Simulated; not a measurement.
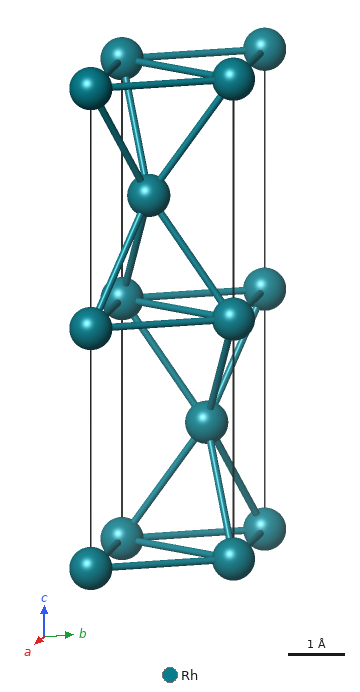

The starting point is a symmetric starting cell of Rh. A ball-and-stick model of the cell of the calculation, seen slightly off an axis.

All numbers below come from DFT PBE, scalar-relativistic, plane waves, PAW. Settings: plane-wave cutoff 420 eV; k-point mesh 18 × 18 × 6; occupations gaussian; smearing width 0.1 eV; no spin polarisation.

Now this is done to it. The cell is strained by −2.0 % along c and +4.0 % across it (volume +6.1 %), the atoms keeping their fractional coordinates. No relaxation follows. The starting cell wasn't computed here and needn't be at equilibrium, so the pressure needn't be due to the change alone.

Input
```yaml
crystal:
  lattice:
    - [2.8005180236, 0.0, 0.0]
    - [-1.4002590118, 2.4253197523, 0.0]
    - [0.0, 0.0, 8.6257159362]
  atoms:
    - { symbol: Rh, position: [0.0, 0.0, 0.0] }
    - { symbol: Rh, position: [0.33333333, 0.66666667, 0.25] }
    - { symbol: Rh, position: [0.0, 0.0, 0.5] }
    - { symbol: Rh, position: [0.66666667, 0.33333333, 0.75] }
basis:
  ecutwfc: 420
kpoints:
  mp_grid: { grid: [18, 18, 6] }
hamiltonian:
  xc: pbe
scf:
  occupations: { method: gaussian, width: 0.1 }
output:
  forces: true
  stress: true
  eigenvalues: true
```

Run as
```bash
dft run input.yaml --threads 1 --pin off --max-ram 1331MiB --backend cpu --events-out ev --progress --plain --runs-dir out
```

Predict the response.

Among the bonded contacts that change: Rh–Rh 2.692 → 2.695 to 2.801 Å. The space group stays P6_3/mmc (No. 194). The pressure is −8.3 GPa (not all of it need come from the change, since the unchanged cell can be under pressure at this level too). The principal stresses (compression positive) are 1.8 GPa along c and −13.3 GPa across it. All forces vanish by symmetry.

Drawn alike, the variant:

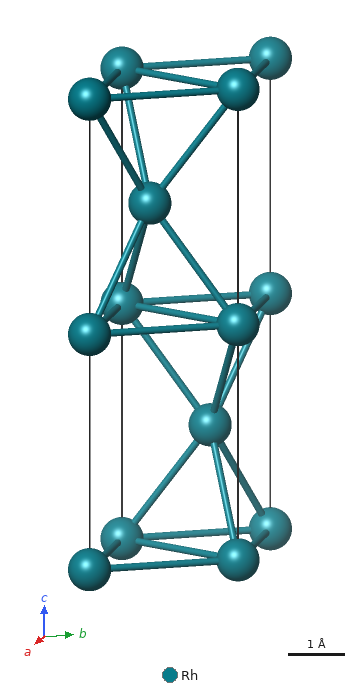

The PBE single point behind this (4 atoms in its input) took 16 s on one thread (processor not recorded). The program was a development build.
